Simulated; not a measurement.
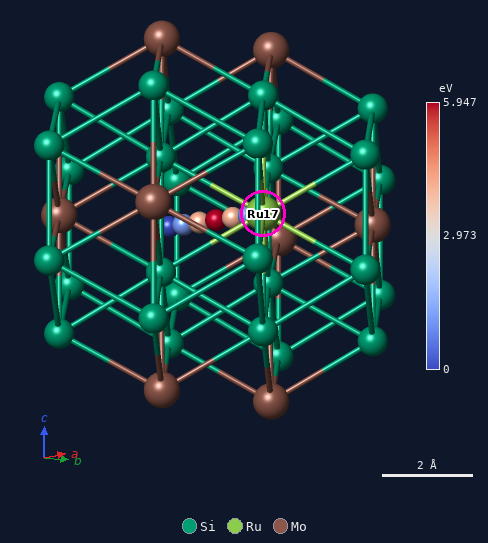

NEB run on a defect cell of composition Si16Mo6Ru (23 atoms in the cell). Images are numbered from 0 (start) to 6 (end). The start is drawn whole; smaller spheres mark the moving atoms (Ru) in the later images, joined by lines and coloured by the energy of the image relative to the start. The picture is a ball-and-stick view of the atoms within 5.2 Å of the middle of the path, seen from a free direction. The moving atom is ringed, with any periodic copies. Bonds to atoms that aren't drawn are left out.

Level of theory: DFT PBE, scalar-relativistic, plane waves, PAW.

Input
```yaml
crystal:
  lattice:
    - [-6.4336947495, 0.0, 0.0]
    - [0.0, -6.4336947495, 0.0]
    - [0.0, 0.0, 7.873019934]
  atoms:
    - { symbol: Si, position: [0.7571117628, 0.7452631955, 0.83642858] }
    - { symbol: Si, position: [0.5, 0.5, 0.3354908273] }
    - { symbol: Si, position: [0.2428882372, 0.7452631955, 0.83642858] }
    - { symbol: Si, position: [0.0, 0.5, 0.3320608786] }
    - { symbol: Si, position: [0.7571117628, 0.2547368045, 0.83642858] }
    - { symbol: Si, position: [0.5, 0.0, 0.3313417001] }
    - { symbol: Si, position: [0.2428882372, 0.2547368045, 0.83642858] }
    - { symbol: Si, position: [1.0, 1.0, 0.3366864143] }
    - { symbol: Si, position: [0.7571117628, 0.7452631955, 0.16357142] }
    - { symbol: Si, position: [0.5, 0.5, 0.6645091727] }
    - { symbol: Si, position: [0.2428882372, 0.7452631955, 0.16357142] }
    - { symbol: Si, position: [0.0, 0.5, 0.6679391214] }
    - { symbol: Si, position: [0.7571117628, 0.2547368045, 0.16357142] }
    - { symbol: Si, position: [0.5, 0.0, 0.6686582999] }
    - { symbol: Si, position: [0.2428882372, 0.2547368045, 0.16357142] }
    - { symbol: Si, position: [1.0, 1.0, 0.6633135857] }
    - { symbol: Ru, position: [0.5, 0.5, 0.0] }
    - { symbol: Mo, position: [0.2529154348, 0.2510250342, 0.5] }
    - { symbol: Mo, position: [0.7470845652, 0.2510250342, 0.5] }
    - { symbol: Mo, position: [0.5, 0.0, 0.0] }
    - { symbol: Mo, position: [0.2529154348, 0.7489749658, 0.5] }
    - { symbol: Mo, position: [0.0, 1.0, 0.0] }
    - { symbol: Mo, position: [0.7470845652, 0.7489749658, 0.5] }
basis:
  ecutwfc: 420
  xc_grid: 2
kpoints:
  mp_grid: { grid: [4, 4, 3], shift: [0.5, 0.5, 0.0] }
hamiltonian:
  xc: pbe
scf:
  occupations: { method: gaussian, width: 0.1 }
output:
  forces: true
neb:
  images: 5
  f_tol: 0.05
  max_iterations: 70
  order_check: false
  final_atoms:
    - { symbol: Si, position: [0.7428882384, 0.7452631965, 0.836428579] }
    - { symbol: Si, position: [0.5, 0.5, 0.3320608853] }
    - { symbol: Si, position: [0.2571117616, 0.7452631965, 0.836428579] }
    - { symbol: Si, position: [0.0, 0.5, 0.3354908281] }
    - { symbol: Si, position: [0.7428882384, 0.2547368035, 0.836428579] }
    - { symbol: Si, position: [0.5, 0.0, 0.3366864121] }
    - { symbol: Si, position: [0.2571117616, 0.2547368035, 0.836428579] }
    - { symbol: Si, position: [1.0, 1.0, 0.3313417] }
    - { symbol: Si, position: [0.7428882384, 0.7452631965, 0.163571421] }
    - { symbol: Si, position: [0.5, 0.5, 0.6679391147] }
    - { symbol: Si, position: [0.2571117616, 0.7452631965, 0.163571421] }
    - { symbol: Si, position: [0.0, 0.5, 0.6645091719] }
    - { symbol: Si, position: [0.7428882384, 0.2547368035, 0.163571421] }
    - { symbol: Si, position: [0.5, 0.0, 0.6633135879] }
    - { symbol: Si, position: [0.2571117616, 0.2547368035, 0.163571421] }
    - { symbol: Si, position: [1.0, 1.0, 0.6686583] }
    - { symbol: Ru, position: [0.0, 0.5, 0.0] }
    - { symbol: Mo, position: [0.2470845629, 0.2510250332, 0.5] }
    - { symbol: Mo, position: [0.7529154371, 0.2510250332, 0.5] }
    - { symbol: Mo, position: [0.5, 0.0, 0.0] }
    - { symbol: Mo, position: [0.2470845629, 0.7489749668, 0.5] }
    - { symbol: Mo, position: [0.0, 1.0, 0.0] }
    - { symbol: Mo, position: [0.7529154371, 0.7489749668, 0.5] }
```

Launched with:
```bash
dft run input.yaml --threads 4 --pin off --max-ram 10240MiB --backend cpu --events-out ev --progress --plain --runs-dir out
```

Q: What moves, how far, and at what cost in energy?

A: The Ru atom travels furthest, 3.22 Å from end to end, along −a, on a straight line. At the highest image its nearest neighbour (Si) is 2.32 Å away, against 2.62 Å at the start, and the surrounding atoms stand up to 0.29 Å off the mean of their end positions. The two ends have the same energy, and the highest point, image 3, lies 5.95 eV above the start. The band converged in 5 iterations. The largest component of the band force went from 5.2 to 0.025 eV/Å. The climbing image converged on the top of the path. Its curvatures weren't checked.

Limits of the set-up: the periodic images lie only 6.4 Å apart, so the values are limited by the cell's size.

Cost: 21 min on 4 threads of Intel(R) Xeon(R) Processor @ 2.50GHz (Skylake/Cascade Lake), with other jobs on the host, peak memory 3.7 GiB.
